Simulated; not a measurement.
System: Co$_{3}$Si$_{6}$Ge (slab).

```yaml
crystal:
  lattice:
    - [3.75651, 0.00000, 0.00000]
    - [-1.87826, 3.25323, 0.00000]
    - [0.00000, 0.00000, 26.66794]
  atoms:
    - { symbol: Si, position: [0.00000, 0.00000, 0.31873] }
    - { symbol: Co, position: [0.66667, 0.33333, 0.34749] }
    - { symbol: Si, position: [0.33333, 0.66667, 0.37624] }
    - { symbol: Si, position: [0.66667, 0.33333, 0.43375] }
    - { symbol: Co, position: [0.33333, 0.66667, 0.46305] }
    - { symbol: Si, position: [0.00000, 0.00000, 0.49399] }
    - { symbol: Si, position: [0.33333, 0.66667, 0.54908] }
    - { symbol: Co, position: [0.00000, 0.00000, 0.58072] }
    - { symbol: Si, position: [0.66667, 0.33333, 0.61017] }
    - { symbol: Ge, position: [0.00000, 0.00000, 0.67177] }
```

Relaxed with some atoms or directions held in place (force components of up to 0.5 eV/Å remain); computed without spin polarisation.

Level of theory: DFT PBEsol, scalar-relativistic, plane waves, PAW.

**Predict the valence pseudo-density and electron localisation function between the atoms.**

Co–Si (2.31 Å): ρ is about 0.47 e/Å³ halfway; the ELF peaks at about 0.75 between the atoms.
Co–Ge (2.43 Å): ρ at the midpoint is about 0.4 e/Å³; the ELF is about 0.40 at the midpoint.

**Metal or insulator at this level of theory?**

It is metallic or semimetallic at this level of theory: no gap opens.

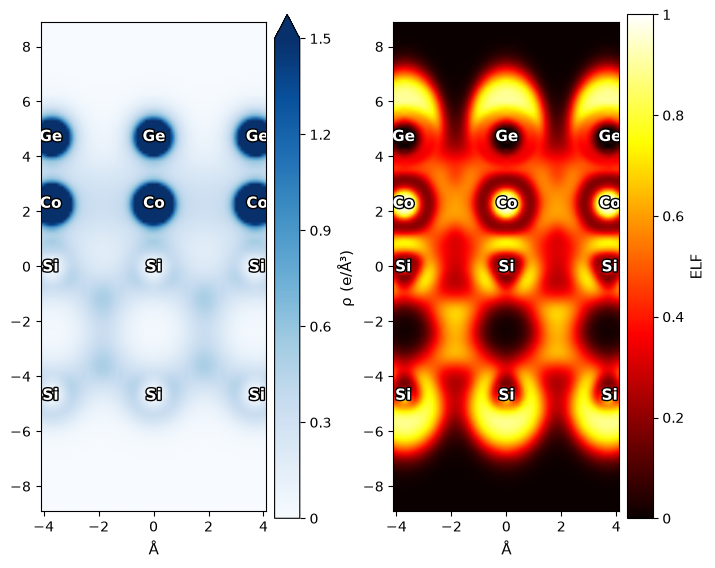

Computed valence pseudo-density and electron localisation function on the (11̄0) plane of the calculation cell, a cut from vacuum to vacuum, in this order. 

The density is the valence pseudo-density of a PAW calculation; it isn't the true density close to the nuclei.

The PBEsol relaxation behind this (10 atoms in its input) took 16 s on 2 threads of AMD EPYC 9R45 (Zen 5), with a peak memory of 0.73 GiB. The command was `dft run input.yaml --threads 2 --pin off --max-ram 5120MiB --backend cpu --events-out ev --progress --plain --runs-dir out`. The host was shared, so the time is rough. The program was a development build.
